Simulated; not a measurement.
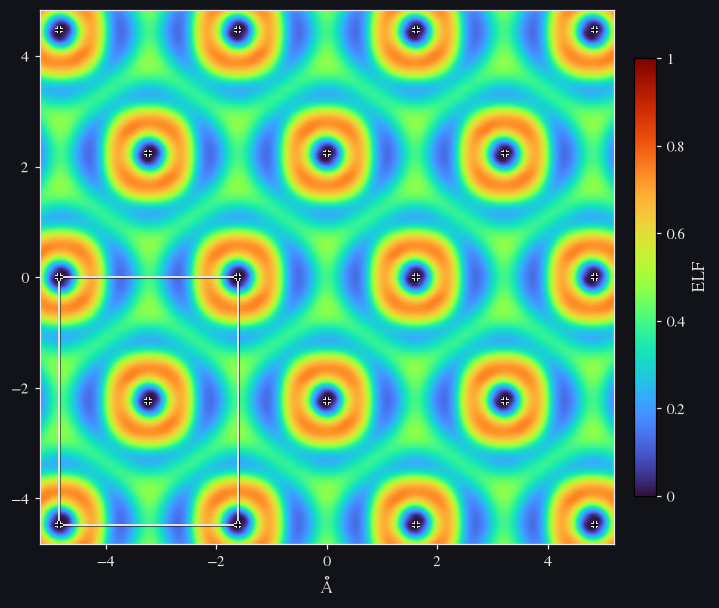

The electron localisation function on a plane through atoms (crosses mark nuclei in the plane).

Theory: Kohn-Sham DFT of a periodic cell, PBEsol, built-in PAW.

Candidates:
A. SiNi3, a = 3.54 Å, b = 3.54 Å, c = 3.54 Å, α = 90.00°, β = 90.00°, γ = 90.00°. Space group Pm-3m; computed pressure about −10 GPa in this cell; spin-polarised.
B. W, a = 3.16 Å, b = 3.16 Å, c = 3.23 Å, α = 90.00°, β = 90.00°, γ = 90.00°. Space group I4/mmm; computed pressure about −9 GPa in this cell.
C. MoPt, a = 2.84 Å, b = 2.84 Å, c = 4.56 Å, α = 90.00°, β = 90.00°, γ = 120.00°. Space group P-6m2; a cell that goes back to a database of computed crystals (as listed there, or changed since), not necessarily the ambient phase; computed pressure about −15 GPa in this cell.

### Which candidate gave the map?

Candidate B: W on the (11̄0) plane of the conventional cell, which holds W. W–W (2.76 Å): the ELF is about 0.40 at the midpoint.

Wall time of the runs: PBEsol band structure, 1.7 s on 2 threads; PBEsol single point (2 runs, 2 to 4 atoms), 3.1 to 4.4 s each on 1 to 2 threads. They ran on Intel Xeon Platinum 8375C (Ice Lake) or Intel Xeon at 2.3 GHz. This isn't a like-for-like benchmark. The hosts were shared, and the program was a development build.
